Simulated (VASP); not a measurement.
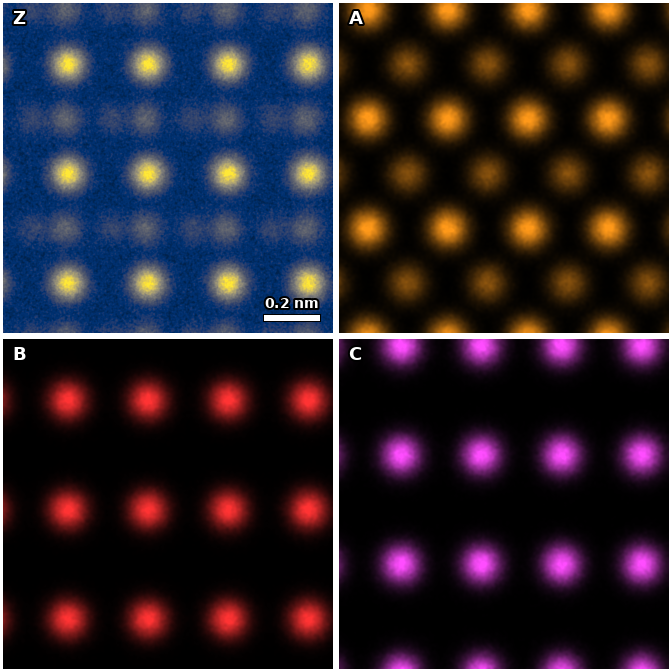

BaTiO$_{3}$ (Amm2, No. 38) along [010]. Panel Z: Simulated incoherent Z contrast: every atom adds Z^1.7 spread by a probe of 0.81 Å full width; channelling and multiple scattering are left out. The display is stretched by a gamma of 0.65; percentages refer to the linear signal. Shot noise was added. The other panels are simulated element maps (the number of atoms of one element along the beam, blurred by 1.1 Å, with counting noise; each on its own scale, no channelling). Model: the end point of a relaxation with VASP Kohn-Sham DFT of a periodic cell, PW91, VASP PAW PBE potentials, recommended (VASP).

Space group Amm2 (No. 38). a = 3.984 Å, b = 5.792 Å, c = 5.837 Å, α = 90.00°, β = 90.00°, γ = 90.00°
| atom | site | symmetry | x | y | z |
| --- | --- | --- | --- | --- | --- |
| Ba | 2a | mm2 | 0.0000 | 0.5000 | 0.5103 |
| Ti | 2b | mm2 | 0.5000 | 0.5000 | 0.0271 |
| O | 4e | m.. | 0.5000 | 0.7415 | 0.2355 |
| O | 2a | mm2 | 0.0000 | 0.5000 | 0.9883 |

### Which element does each lettered map show?

A: O, B: Ba, C: Ti. The projected cell (2.92 × 3.98 Å, 90°) holds 3 columns: 1 of Ba + O, 1 of Ti and 1 of O. Columns shared by several elements: Ba + O.

Cost: the PW91 cell relaxation behind this (5 atoms in its input) took 8.3 min of wall time on one MPI rank of AMD EPYC 9R45 (Zen 5). Launch command: `mpirun -np 1 vasp_std > vasp.out`. The host was shared with other jobs, which can slow a run.
